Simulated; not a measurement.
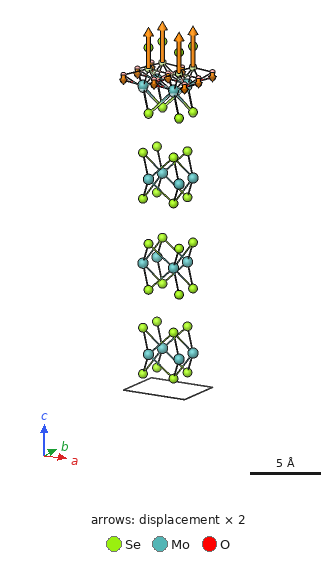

This is a constrained relaxation of a slab of composition Mo4Se8O (cut from the P6_3/mmc phase). The starting structure is drawn faded, the final one solid; orange arrows show the displacements, magnified 2 times.

The picture is a ball-and-stick view of the 2 × 2 repeat of the cell, outlined in the plane, without the vacuum, seen slightly off an axis.

Case: O put at a hollow Se-Se-Se site. The slab is the (0 0 1) face of MoSe2 with O on it. 6 atoms are held fixed.

These are results of DFT PBE+D3(BJ), scalar-relativistic, plane waves, PAW, not measurements.

The input:
```yaml
crystal:
  lattice:
    - [3.2761977891, 0.0, 0.0]
    - [-1.6380988945, 2.8372705132, 0.0]
    - [0.0, 0.0, 41.4467184635]
  atoms:
    - { symbol: Se, position: [0.3333333333, 0.6666666667, 0.205082581] }
    - { symbol: Mo, position: [0.6666666667, 0.3333333333, 0.2454846209] }
    - { symbol: Se, position: [0.3333333333, 0.6666666667, 0.2858866607] }
    - { symbol: Se, position: [0.6666666667, 0.3333333333, 0.3586745922] }
    - { symbol: Mo, position: [0.3333333333, 0.6666666667, 0.399076632] }
    - { symbol: Se, position: [0.6666666667, 0.3333333333, 0.4394786718] }
    - { symbol: Se, position: [0.3333333333, 0.6666666667, 0.5122666033] }
    - { symbol: Mo, position: [0.6666666667, 0.3333333333, 0.552668643] }
    - { symbol: Se, position: [0.3333333333, 0.6666666667, 0.5930706829] }
    - { symbol: Se, position: [0.6666666667, 0.3333333333, 0.6658586144] }
    - { symbol: Mo, position: [0.3333333333, 0.6666666667, 0.7062606541] }
    - { symbol: Se, position: [0.6666666667, 0.3333333333, 0.746662694] }
    - { symbol: O, position: [0.0, 0.0, 0.7336339183], spin: 2.0 }
basis:
  ecutwfc: 420
kpoints:
  mp_grid: { grid: [9, 9, 1] }
hamiltonian:
  xc: pbe
  dispersion: d3bj
scf:
  occupations: { method: gaussian, width: 0.05 }
output:
  forces: true
  eigenvalues: true
  populations: true
magnetization:
  spin_polarized: true
relax:
  adjacent_minimum: "off"
  f_tol: 0.03
  max_steps: 70
  constraints: [{ sites: [0, 1, 2, 3, 4, 5] }]
efield:
  axis: 3
  dipole_correction: true
  ramp_width: 0.04
```

Command:
```bash
dft run input.yaml --threads 4 --pin off --max-ram 10240MiB --backend cpu --events-out ev --progress --plain --runs-dir out
```

Question: Atoms of which element are displaced furthest, and by how much?

Answer: Selenium: up to 1.53 Å, against 0.38 Å for oxygen.

Question: What did the optimiser do to the structure, and how much energy did it gain?

Answer: Over 12 geometry steps the energy falls by 4.191 eV per cell of the calculation. Largest force component: 2.4 eV/Å at the start, 0.015 eV/Å at the end. Se12 moves most: 1.53 Å along the normal (+c). By element the largest moves are Se 1.53 Å, O 0.38 Å, Mo 0.20 Å. The cell doesn't change. Among the contacts that change: Se10–Se12 3.349 → 4.782 Å, Se12–O13 1.967 → 3.094 Å, Mo11–Se12 2.526 → 3.551 Å, Mo11–O13 2.206 → 1.972 Å. Near contacts open, among them: Mo11–Se12 (2.53 → 3.55 Å), Se12–O13 (1.97 → 3.09 Å). Among the angles between lasting bonds that change: O13–Mo11–O13 95.9° → 112.3°, Mo11–O13–Mo11 95.9° → 112.3°, Se10–Mo11–O13 169.4° → 153.2°. The program noted that the starting moments weren't kept. Cost: 7.5 min on 4 threads of Intel(R) Xeon(R) 6975P-C (Granite Rapids), on a shared host, peak memory 1.8 GiB.

Limits of the set-up: the periodic images lie only 3.3 Å apart, so the values are limited by the cell's size.
